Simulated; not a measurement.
## A point defect in Ga2O3: an electron-density study

Supercell: a = 6.07 Å, b = 7.50 Å, c = 9.49 Å, α = 91.10°, β = 99.20°, γ = 101.68°.

These are results of an electronic-structure code, DFT PBE, scalar-relativistic, plane waves, PAW, not measurements.

Core electrons are frozen (PAW), so the maps are meaningful between the atoms, not at the nuclei.

Part 1: The defect

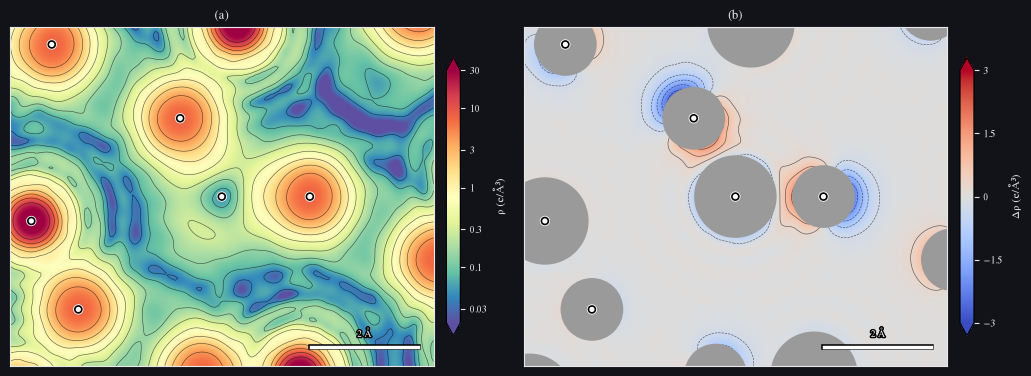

A point defect in Ga2O3, in a 40-site supercell (relaxed): (a) valence pseudo-density and (b) its difference from the perfect crystal, on a plane through the defect site (centre) and two of its neighbours; periodic copies of the defect may show near the edges. Circles mark nuclei; grey discs cover the cores in (b).

Host space group C2/m; k mesh 2×2×1, Gaussian smearing of 0.05 eV; spin-polarised. Periodic copies of the defect are only 6.1 Å apart, so its states may overlap. The defect started at one place with small seeded moments; other sites and spin states weren't tried.

Question: Which defect is it: Si on a gallium site, an oxygen vacancy or a gallium vacancy?

Answer: Si on a gallium site: the site holds an atom whose density differs from that of its host twins. Counted by group (filled d shells left out), the cell holds 1 valence electron more than the perfect one, and no moment. The electron count is odd, yet no moment remains: both spins share partly filled bands (by smearing, or filled at some k-points only), which isn't shown to be the ground state.

Part 2: States near the Fermi level

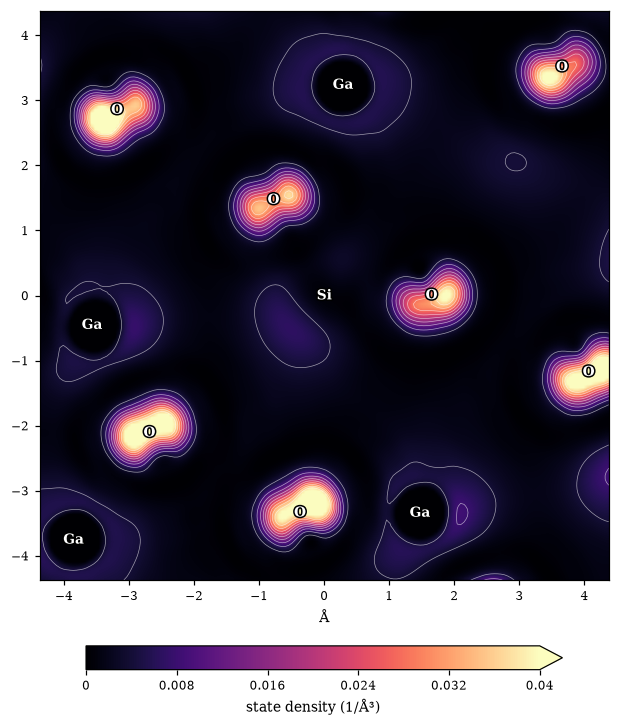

Si on a gallium site in Ga2O3 (40-site supercell, relaxed). Density of the Kohn–Sham states between −0.25 and +0.25 eV from the Fermi level, scaled to one electron: a map on a plane through the defect site (centre) and two of its neighbours; periodic copies of the defect may show near the edges.

Question: Describe this state.

Answer: The state is spread over much of the cell: about 10 % lies on the five atoms within 1.7 Å of the site, out of 40.
- Shares are sums over atomic cells sized by the Bader volumes.
- Projected on a minimal set of atomic orbitals, a measure other than the cells, its character is Ga 4s (35 %), O 2s (25 %) and O 2p (25 %).
- The window holds 1.0 one-electron states a cell.
- The perfect supercell's gap on this k mesh is 2.4 eV (semilocal functionals narrow gaps, and a coarse mesh can miss the band edges).
- The defect cell has no gap at its Fermi level, and these states belong to a host band.

Part 3: Changing the charge

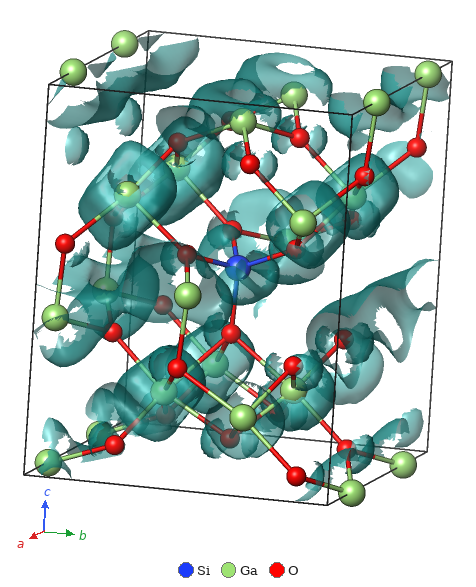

Si on a gallium site in Ga2O3 (40-site supercell, charge +1 at the neutral defect's positions). Change of density from the neutral defect, for each electron removed, positive where density is lost: teal surfaces at +0.004, none at −0.004 1/Å³, in the supercell (defect at the centre) seen slightly off an axis (the regions close to the nuclei are left out). Cores are masked to 0.8 Å (Si), 0.8 Å (Ga) and 0.6 Å (O).

Host space group C2/m; k mesh 2×2×1, Gaussian smearing of 0.05 eV; spin-polarised; the charge is compensated by a uniform background, with no correction for the cell's size. Periodic copies of the defect are only 6.1 Å apart, so its states may overlap. The defect started at one place with small seeded moments; other sites and spin states weren't tried.

Question: Where does the charge come from or go?

Answer: The map is the change of the whole density, so it holds the host's screening as well as the carrier: under 10 % of it stands above the even share that like atoms far from the site hold, and about 10 % lies on the five atoms within 1.7 Å of the site, out of 40. Shares are sums over atomic cells sized by the Bader volumes. Neither charge state keeps a moment in this calculation; in the one with an odd electron count both spins share partly filled bands, which isn't shown to be the ground state. The neutral cell has no gap at its Fermi level: its highest electrons sit in a partly filled band, so moments needn't be whole; PBE's narrow gaps, its spreading of carriers and the small cell can add to this.

Run times: 90 s (neutral defect), 4 s (perfect supercell), 21 s (state densities) and 90 s (charged defect), on 4 threads of Intel(R) Xeon(R) 6975P-C (Granite Rapids) (shared host).
